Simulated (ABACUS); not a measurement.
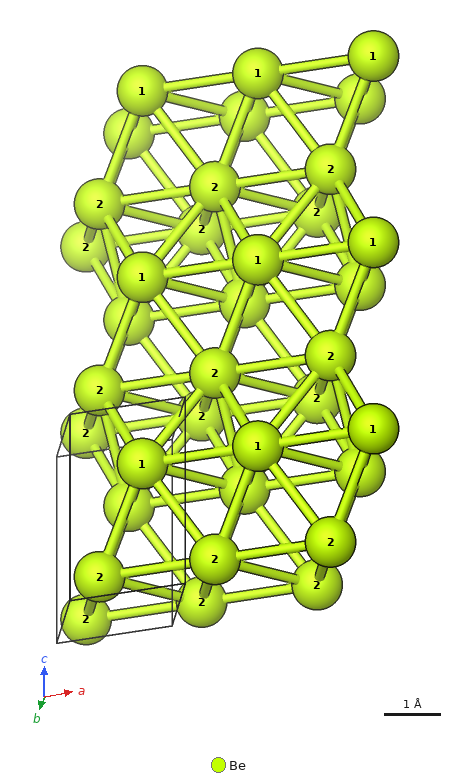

Fig. 1: The structure (ball-and-stick view of the cell of the calculation, repeated 3 × 2 × 3, seen at an oblique angle; atoms are numbered from 1 in the order of the input).

## Be: band-structure run

Be (P6₃/mmc, 2 atoms in the cell), computed with Kohn-Sham DFT of a periodic cell, r2SCAN, SG15 ONCV 1.2 PBE, no spin polarisation (ABACUS 3.10.1).

The structure derives from an entry of the Crystallography Open Database. It belongs to a series of runs on one base structure; here: bands on the converged density.

Output
```
ABACUS v3.10.1

               Atomic-orbital Based Ab-initio Computation at UStc

 ------------------------------------------------------------------------------------

 READING GENERAL INFORMATION
                           global_out_dir = OUT.Be/
                           global_in_card = INPUT
                               pseudo_dir = ./
                              orbital_dir = ./
                                    DSIZE = 4
                                    GSIZE = 1

 READING UNITCELL INFORMATION
                                    ntype = 1
                  lattice constant (Bohr) = 1.88973
              lattice constant (Angstrom) = 1

 READING ATOM TYPE 1
                               atom label = Be
                      L=0, number of zeta = 3
                      L=1, number of zeta = 1
             number of atom for this type = 2

                        TOTAL ATOM NUMBER = 2
CARTESIAN COORDINATES ( UNIT =       1.889726124600 Bohr ).
    atom                   x                   y                   z     mag                  vx                  vy                  vz
tauc_Be1            1.1426500001        0.6597092850        2.6881500000  0.0000        0.0000000000        0.0000000000        0.0000000000
tauc_Be2           -0.0000000001        1.3194185703        0.8960500000  0.0000        0.0000000000        0.0000000000        0.0000000000

                          Volume (Bohr^3) = 109.397
                             Volume (A^3) = 16.211

 Lattice vectors: (Cartesian coordinate: in unit of a_0)
              +2.2853                  +0                  +0
             -1.14265            +1.97913                  +0
                   +0                  +0             +3.5842
 Reciprocal vectors: (Cartesian coordinate: in unit of 2 pi/a_0)
            +0.437579           +0.252637                  -0
                   -0           +0.505273                  -0
                   +0                  -0           +0.279002
 The esolver type has been set to : ksdft_lcao

                PAO radial cut off (Bohr) = 10

 Read in pseudopotential file is Be_ONCV_PBE-1.2.upf
                     pseudopotential type = NC
          exchange-correlation functional = PBE
                 nonlocal core correction = 0
                        valence electrons = 4
                                     lmax = 1
                           number of zeta = 0
                     number of projectors = 4
                           L of projector = 0
                           L of projector = 0
                           L of projector = 1
                           L of projector = 1
 XC functional updated to : MGGA_X_R2SCAN+MGGA_C_R2SCAN
          exchange-correlation functional = MGGA_X_R2SCAN+MGGA_C_R2SCAN
     initial pseudo atomic orbital number = 0

 SETUP THE ELECTRONS NUMBER
            electron number of element Be = 4
      total electron number of element Be = 8
            AUTOSET number of electrons:  = 8
                           occupied bands = 4
                                   NLOCAL = 12
                                   NBANDS = 12
                                   NBANDS = 12
                                   NLOCAL = 12

%%%%%%%%%%%%%%%%%%%%%%%%%%%%%%%%%%%%%%%%%%%%%%%%%%%%%%%%%%%%%%%%%%%%%%%%%%%%%%%%%%%%%%%%%%%%%%%%%%%%%%%%%%
 Warning: the number of valence electrons in pseudopotential > 2 for Be: [He] 2s2
 Pseudopotentials with additional electrons can yield (more) accurate outcomes, but may be less efficient.
 If you're confident that your chosen pseudopotential is appropriate, you can safely ignore this warning.
%%%%%%%%%%%%%%%%%%%%%%%%%%%%%%%%%%%%%%%%%%%%%%%%%%%%%%%%%%%%%%%%%%%%%%%%%%%%%%%%%%%%%%%%%%%%%%%%%%%%%%%%%%

 SETUP THE PLANE WAVE BASIS
 energy cutoff for charge/potential (unit:Ry) = 400
            fft grid for charge/potential = [ 27, 27, 45 ]
                        fft grid division = [ 3, 3, 3 ]
        big fft grid for charge/potential = [ 9, 9, 15 ]
                                     nbxx = 324
                                     nrxx = 8748

 SETUP PLANE WAVES FOR CHARGE/POTENTIAL
                    number of plane waves = 14821
                         number of sticks = 511

 PARALLEL PW FOR CHARGE/POTENTIAL
     PROC   COLUMNS(POT)             PW
        1            128           3708
        2            127           3703
        3            129           3707
        4            127           3703
 --------------- sum -------------------
        4            511          14821
                            number of |g| = 672
                                  max |g| = 36.1754
                                  min |g| = 0.255301

----------- Double Check Mixing Parameters Begin ------------
mixing_type: broyden
mixing_beta: 0.7
mixing_gg0: 1
mixing_gg0_min: 0.1
mixing_ndim: 8
----------- Double Check Mixing Parameters End ------------

 SETUP K-POINTS
                                    nspin = 1
                                   nkstot = 93
K-POINTS DIRECT COORDINATES
 KPOINTS    DIRECT_X    DIRECT_Y    DIRECT_Z  WEIGHT
       1  0.00000000  0.00000000  0.00000000  1.0000
       2  0.05000000  0.00000000  0.00000000  1.0000
       3  0.10000000  0.00000000  0.00000000  1.0000
       4  0.15000000  0.00000000  0.00000000  1.0000
       5  0.20000000  0.00000000  0.00000000  1.0000
       6  0.25000000  0.00000000  0.00000000  1.0000
       7  0.30000000  0.00000000  0.00000000  1.0000
       8  0.35000000  0.00000000  0.00000000  1.0000
       9  0.40000000  0.00000000  0.00000000  1.0000
      10  0.45000000  0.00000000  0.00000000  1.0000
      11  0.50000000  0.00000000  0.00000000  1.0000
      12  0.48333333  0.03333333  0.00000000  1.0000
      13  0.46666667  0.06666667  0.00000000  1.0000
      14  0.45000000  0.10000000  0.00000000  1.0000
      15  0.43333333  0.13333333  0.00000000  1.0000
      16  0.41666666  0.16666666  0.00000000  1.0000
      17  0.40000000  0.20000000  0.00000000  1.0000
      18  0.38333333  0.23333333  0.00000000  1.0000
      19  0.36666666  0.26666666  0.00000000  1.0000
      20  0.35000000  0.30000000  0.00000000  1.0000
      21  0.33333333  0.33333333  0.00000000  1.0000
      22  0.30000000  0.30000000  0.00000000  1.0000
      23  0.26666666  0.26666666  0.00000000  1.0000
      24  0.23333333  0.23333333  0.00000000  1.0000
      25  0.20000000  0.20000000  0.00000000  1.0000
      26  0.16666666  0.16666666  0.00000000  1.0000
      27  0.13333333  0.13333333  0.00000000  1.0000
      28  0.10000000  0.10000000  0.00000000  1.0000
      29  0.06666667  0.06666667  0.00000000  1.0000
      30  0.03333333  0.03333333  0.00000000  1.0000
[... 63 further k points ...]

           k-point number in this process = 93
       minimum distributed K point number = 93

[... K-POINTS CARTESIAN COORDINATES: 93 rows ...]

[... K-POINTS DIRECT COORDINATES: 93 rows ...]

 SETUP PLANE WAVES FOR WAVE FUNCTIONS
     energy cutoff for wavefunc (unit:Ry) = 100
              fft grid for wave functions = [ 27, 27, 45 ]
                    number of plane waves = 2489
                         number of sticks = 163

 PARALLEL PW FOR WAVE FUNCTIONS
     PROC   COLUMNS(POT)             PW
        1             40            622
        2             41            623
        3             41            623
        4             41            621
 --------------- sum -------------------
        4            163           2489

 SET NONLOCAL PSEUDOPOTENTIAL PROJECTORS
 max number of nonlocal projetors among all species is 4

 -------------------------------------------
 NONSELF-CONSISTENT
 -------------------------------------------

 SETUP SEARCHING RADIUS FOR PROGRAM TO SEARCH ADJACENT ATOMS
                  longest orb rcut (Bohr) = 7
   longest nonlocal projector rcut (Bohr) = 2.4
                     search radius (Bohr) = 18.8
              searching radius is (Bohr)) = 18.8
         searching radius unit is (Bohr)) = 1.89
                         PeriodicBoundary = 1
                        Radius(unit:lat0) = 9.95
                                   glayer = [ 7, 7, 4 ]
                             glayer_minus = [ 6, 6, 3 ]

Find the coordinate range of the input atom(unit:lat0).
                                  min_tau = [ -20.6, -11.2, -9.86 ]
                                  max_tau = [ 21.7, 13.2, 13.4 ]
                                BoxNumber = [ 13, 13, 7 ]

 SETUP EXTENDED REAL SPACE GRID FOR GRID INTEGRATION
                          real space grid = [ 27, 27, 45 ]
                 big cell numbers in grid = [ 9, 9, 15 ]
             meshcell numbers in big cell = [ 3, 3, 3 ]
                        extended fft grid = [ 17, 17, 16 ]
                dimension of extened grid = [ 44, 44, 48 ]
                            UnitCellTotal = 125
              Atom number in sub-FFT-grid = 2
    Local orbitals number in sub-FFT-grid = 12
                                ParaV.nnr = 5814
                                 init_chg = file
 try to read charge from file
 Read in the charge density: OUT.Be//Be-CHARGE-DENSITY.restart
 try to read kinetic energy density from file
 Read in the kinetic energy density: OUT.Be//Be-TAU-DENSITY.restart

 LCAO ALGORITHM --------------- ION=   1  ELEC=   1--------------------------------
[... levels at 93 k points of this process ...]

 Density error is 0.00000000000
----------------------------------------------------------
     Energy           Rydberg                 eV
----------------------------------------------------------
 E_KohnSham     -53.1926358640       -723.7229393899
 E_KS(sigma->0) -53.1922308731       -723.7174292056
 E_Harris       -53.1926358640       -723.7229393899
 E_band         -26.1540213334       -355.8437157474
 E_one_elec     -25.9832784011       -353.5206389757
 E_Hartree      5.5835924069         75.9686720437
 E_xc           -8.4507995304        -114.9790262685
 E_Ewald        -24.3413403576       -331.1809258208
 E_entropy(-TS) -0.0008099819        -0.0110203685
 E_descf        0.0000000000         0.0000000000
 E_exx          0.0000000000         0.0000000000
 E_Fermi        0.5873192973         7.9908889888
----------------------------------------------------------

 charge density convergence is achieved
 final etot is -723.72293939 eV
 EFERMI = 7.9908889888 eV

 STATE ENERGY(eV) AND OCCUPATIONS    NSPIN == 1
 1/93 kpoint (Cartesian) = 0.0000 0.0000 0.0000 (451 pws)
       1       -92.8493      0.0215054
       2       -92.8197      0.0215054
       3       -2.95383      0.0215054
       4        4.30695      0.0215054
       5        10.9326    6.04303e-28
       6        26.1600        0.00000
       7        26.1600        0.00000
       8        29.5380        0.00000
       9        29.5380        0.00000
      10        31.2772        0.00000
      11        83.8238        0.00000
      12        87.0788        0.00000

 2/93 kpoint (Cartesian) = 0.021879 0.012632 0.0000 (455 pws)
       1       -92.8488      0.0215054
       2       -92.8195      0.0215054
       3       -2.87861      0.0215054
       4        4.40508      0.0215054
       5        10.9531    4.00694e-28
       6        25.6758        0.00000
       7        25.7589        0.00000
       8        29.5391        0.00000
       9        29.6357        0.00000
      10        31.1548        0.00000
      11        81.9011        0.00000
      12        84.4102        0.00000

 3/93 kpoint (Cartesian) = 0.043758 0.025264 0.0000 (459 pws)
       1       -92.8473      0.0215054
       2       -92.8190      0.0215054
       3       -2.65290      0.0215054
       4        4.70007      0.0215054
       5        10.9795    2.36495e-28
       6        24.3222        0.00000
       7        24.8035        0.00000
       8        29.4651        0.00000
       9        29.7338        0.00000
      10        30.7682        0.00000
      11        75.1414        0.00000
      12        81.4770        0.00000

 4/93 kpoint (Cartesian) = 0.065637 0.037895 0.0000 (463 pws)
       1       -92.8449      0.0215054
       2       -92.8182      0.0215054
       3       -2.27651      0.0215054
       4        5.19383      0.0215054
       5        10.9687    2.93465e-28
       6        22.3983        0.00000
       7        23.6446        0.00000
       8        29.2016        0.00000
       9        29.6245        0.00000
      10        30.0647        0.00000
      11        68.6059        0.00000
      12        81.3879        0.00000

 5/93 kpoint (Cartesian) = 0.087516 0.050527 0.0000 (459 pws)
       1       -92.8419      0.0215054
       2       -92.8173      0.0215054
       3       -1.74923      0.0215054
       4        5.88949      0.0215054
       5        10.8976    1.21639e-27
       6        20.3265        0.00000
       7        22.4881        0.00000
       8        28.6773        0.00000
       9        28.9787        0.00000
      10        29.2922        0.00000
      11        64.7117        0.00000
      12        85.4943        0.00000

 6/93 kpoint (Cartesian) = 0.10939 0.063159 0.0000 (453 pws)
       1       -92.8384      0.0215054
       2       -92.8164      0.0215054
       3       -1.07140      0.0215054
       4        6.79088      0.0215054
       5        10.6874    8.14160e-26
       6        18.4763        0.00000
       7        21.4416        0.00000
       8        27.4670        0.00000
       9        27.8757        0.00000
      10        28.8187        0.00000
      11        62.3114        0.00000
      12        95.1548        0.00000

[... levels at 87 further k points ...]

 --------------------------------------------
 !FINAL_ETOT_IS -723.7229393898833 eV
 --------------------------------------------

 Output bands in file: OUT.Be/BANDS_1.dat
```

Standard output
```
ABACUS v3.10.1

               Atomic-orbital Based Ab-initio Computation at UStc

 dft_functional readin is: MGGA_X_R2SCAN+MGGA_C_R2SCAN
 dft_functional in pseudopot file is: PBE
 Please make sure this is what you need

%%%%%%%%%%%%%%%%%%%%%%%%%%%%%%%%%%%%%%%%%%%%%%%%%%%%%%%%%%%%%%%%%%%%%%%%%%%%%%%%%%%%%%%%%%%%%%%%%%%%%%%%%
 Warning: the number of valence electrons in pseudopotential > 2 for Be: [He] 2s2
 Pseudopotentials with additional electrons can yield (more) accurate outcomes, but may be less efficient.
 If you're confident that your chosen pseudopotential is appropriate, you can safely ignore this warning.
%%%%%%%%%%%%%%%%%%%%%%%%%%%%%%%%%%%%%%%%%%%%%%%%%%%%%%%%%%%%%%%%%%%%%%%%%%%%%%%%%%%%%%%%%%%%%%%%%%%%%%%%%

 UNIFORM GRID DIM        : 27 * 27 * 45
 UNIFORM GRID DIM(BIG)   : 9 * 9 * 15
func,idMGGA_X_R2SCAN 497
func,idMGGA_C_R2SCAN 498
 ---------------------------------------------------------
 ---------------------------------------------------------
 SPIN    KPOINTS         PROCESSORS  THREADS     NBASE
 1       93              4           4           12
 ---------------------------------------------------------
 Use Systematically Improvable Atomic bases
 ---------------------------------------------------------
 ELEMENT ORBITALS        NBASE       NATOM       XC
 Be      3s1p-7au        6           2
 ---------------------------------------------------------
 Initial plane wave basis and FFT box
 ---------------------------------------------------------
 -------------------------------------------
 NONSELF-CONSISTENT :
 -------------------------------------------
 START CHARGE      : file
 ITER       ETOT/eV          EDIFF/eV         DRHO         DKIN     TIME/s
 GE1     -7.23722939e+02   0.00000000e+00   0.0000e+00   0.0000e+00   0.28
```

This output came from the following input.

Input
```
INPUT_PARAMETERS
suffix              Be
calculation         nscf
basis_type          lcao
pseudo_dir          ./
orbital_dir         ./
symmetry            -1
dft_functional      MGGA_X_R2SCAN+MGGA_C_R2SCAN
ecutwfc             100.0
pseudo_rcut         10
nspin               1
nbands              12
ks_solver           genelpa
smearing_method     fd
smearing_sigma      0.00367493
scf_thr             1e-07
scf_nmax            100
mixing_type         broyden
mixing_beta         0.7
mixing_tau          1
init_chg            file
out_band            1
```

File STRU
```
ATOMIC_SPECIES
Be 9.0122 Be_ONCV_PBE-1.2.upf

NUMERICAL_ORBITAL
Be_confined-atom_7au_3s1p.orb

LATTICE_CONSTANT
1.8897261246

LATTICE_VECTORS
2.2853000000 0.0000000000 0.0000000000
-1.1426500000 1.9791278553 0.0000000000
0.0000000000 0.0000000000 3.5842000000

ATOMIC_POSITIONS
Cartesian

Be
0.0
2
1.1426500001 0.6597092850 2.6881500000 1 1 1
-0.0000000001 1.3194185703 0.8960500000 1 1 1
```

File KPT
```
K_POINTS
12
Line
0.00000000 0.00000000 0.00000000 10 // G
0.50000000 0.00000000 0.00000000 10 // M
0.33333333 0.33333333 0.00000000 10 // K
0.00000000 0.00000000 0.00000000 10 // G
0.00000000 0.00000000 0.50000000 10 // A
0.50000000 0.00000000 0.50000000 10 // L
0.33333333 0.33333333 0.50000000 10 // H
0.00000000 0.00000000 0.50000000 1 // A
0.50000000 0.00000000 0.50000000 10 // L
0.50000000 0.00000000 0.00000000 1 // M
0.33333333 0.33333333 0.00000000 10 // K
0.33333333 0.33333333 0.50000000 1 // H
```

Command:
```bash
OMP_NUM_THREADS=1 mpirun -np 4 abacus > log
```

Key numbers

```csv
quantity,value
outcome,converged
space group (tolerance 0.01 Å),P6₃/mmc (194)
electrons treated,8
Fermi energy of the self-consistent step,9.069 eV
hardware,"4 threads of AMD EPYC (Zen 4), 16 GiB of memory available, shared host"
wall time,0.58 s (CPU time 2 s)
peak memory,0.36 GiB
```

Notes

Points of doubt noted for this run: home made orbitals.
